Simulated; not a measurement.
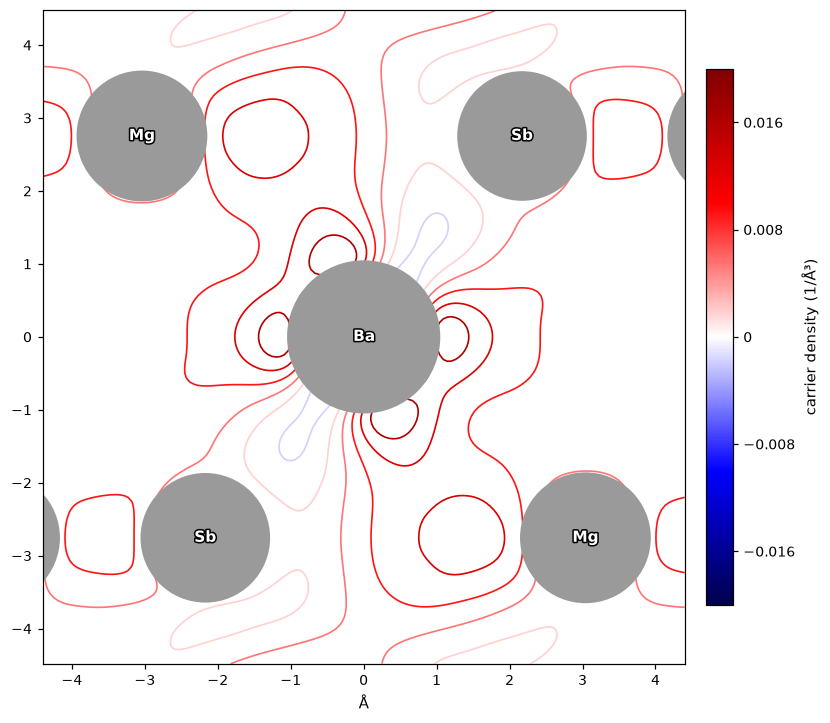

Figure 1: BaMg2Sb2. Where the extra electron sits when 0.5 electron is added to the 5-atom cell of the calculation (uniform compensating background, atoms fixed); the change of density for each carrier, counted positive where the carrier is: a map on the (110) plane of the conventional cell, with grey discs over the atomic cores. Cores are masked to 1.0 Å (Ba), 0.9 Å (Mg) and 0.9 Å (Sb).

Space group P-3m1.

The calculation used an electronic-structure code, DFT r2SCAN, scalar-relativistic, plane waves, PAW.

In a PAW calculation such maps are meaningful between the atoms, not at the nuclei.

```
Ba Mg Sb
1.0
     4.77000    0.00000    0.00000
    -2.38500    4.13094    0.00000
     0.00000    0.00000    8.10000
Ba Mg Sb
1 2 2
Direct
  0.00000 0.00000 0.00000
  0.33333 0.66667 0.62470
  0.66667 0.33333 0.37530
  0.33333 0.66667 0.26800
  0.66667 0.33333 0.73200
```

Question: Describe the change of density.

Answer: Summed over atomic cells sized by the Bader volumes, the added electron divides as Sb about 70 %, Ba about 20 % and Mg little; these cells fill 20 % (Ba), 10 % (Mg) and 70 % (Sb) of the volume, so no element is strongly preferred.
- Over the whole cell, outside the cores, it is densest 1.2 Å from a barium nucleus.
- The counter-flow of charge adds up to under 0.1 e for each carrier.
- These are shares of the net change, screening included; the states that take the carrier can be more concentrated.
- This is very heavy doping, far beyond the dilute limit.

Run times: 56 s (electron) and 58 s (base cell), on 2 threads of Arm Neoverse N1, on a shared host.
